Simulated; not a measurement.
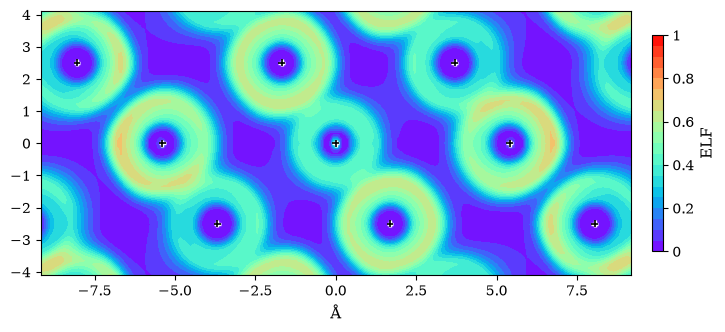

The ELF on a plane through atoms (crosses mark nuclei in the plane).

Level of theory: DFT PBE, scalar-relativistic, plane waves, PAW.

Candidates:
A. GeSb4Te4, a = 4.33 Å, b = 4.33 Å, c = 17.65 Å, α = 90.00°, β = 90.00°, γ = 120.00°. Space group P-3m1; a cell that goes back to a database of computed crystals (as listed there, or changed since), not necessarily the ambient phase.
B. ZnS, a = 3.89 Å, b = 6.66 Å, c = 12.59 Å, α = 90.00°, β = 90.00°, γ = 90.00°. Space group Cmc2₁; changed on purpose from its base cell (strain +0.0100 x Voigt [1, 0, 0, 0, 0, 0], atoms carried along).

> Which candidate gave the map?

Candidate A: GeSb4Te4 on the (110) plane of the conventional cell, which holds Ge, Sb and Te. Ge–Te (3.01 Å): the ELF peaks at about 0.65 in the valence shell of Te, 1.3 Å from its nucleus, and is about 0.55 at the midpoint. Sb–Te (3.03 Å): the ELF peaks at about 0.65 in the valence shell of Te, 1.3 Å from its nucleus, and is about 0.60 at the midpoint.

Wall-clock times: PBE single point (8 atoms), 17 s; PBE cell relaxation (9 atoms), 2.3 min. They ran on 2 threads of Intel Xeon 6975P-C (Granite Rapids). The times give a sense of scale, and aren't a controlled comparison. The hosts were shared, and the program was a development build.
